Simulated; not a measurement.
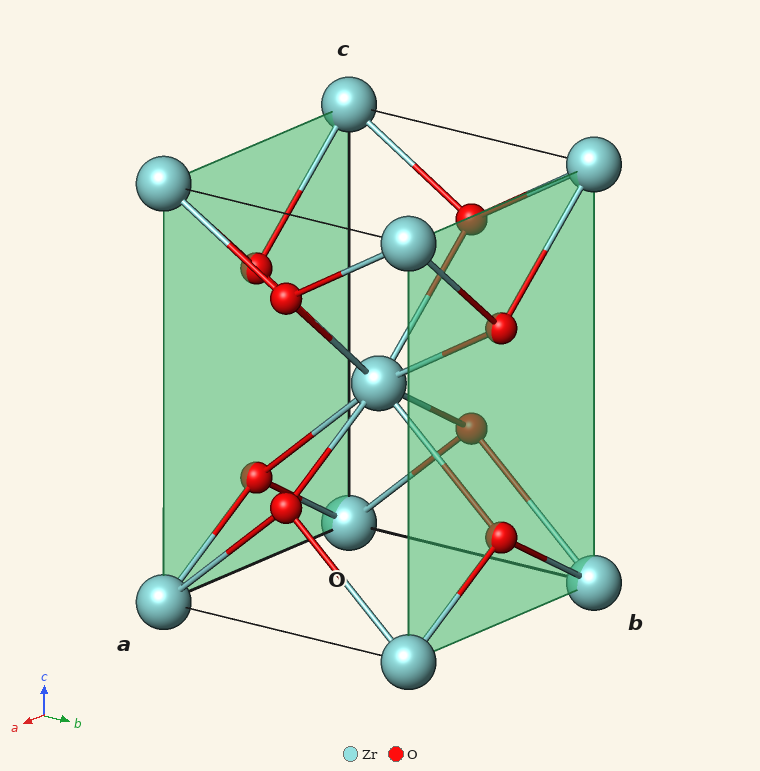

Crystal: ZrO₂, a calculation's input that goes back to an entry of the Crystallography Open Database (an earlier step may have relaxed or displaced it). Every member of one family of equally spaced planes, hx + ky + lz = a whole number, that cuts the unit cell is shaded (one member passes through the origin O). Symmetry computed with spglib at a tolerance of 0.002 Å; standard conventional cell.

a = 3.596 Å, b = 3.596 Å, c = 5.177 Å, α = 90.00°, β = 90.00°, γ = 90.00°.

**What are the Miller indices?**

(0 1 0); the opposite sign names the same planes. The member next to the origin meets the axes a never, b at 1, c never.

**What is the spacing?**

d = 3.596 Å.

**Which atoms of the cell lie in these planes (within 0.03 Å)?**

1 of the 2 Zr, 2 of the 4 O.

**The space group is No. 137, P4_2/nmc, origin choice 1. How many reflections hkl are equivalent to this one (itself included), and does it occur?**

4 reflections are equivalent in the Laue class 4/mmm. The reflection is systematically absent, by a glide plane.

The PBEsol single point behind this (18 atoms in its input) took 1.1 s of wall time on 4 threads of Intel Xeon 6975P-C (Granite Rapids). The host was shared, so the time is rough. The program was a development build.
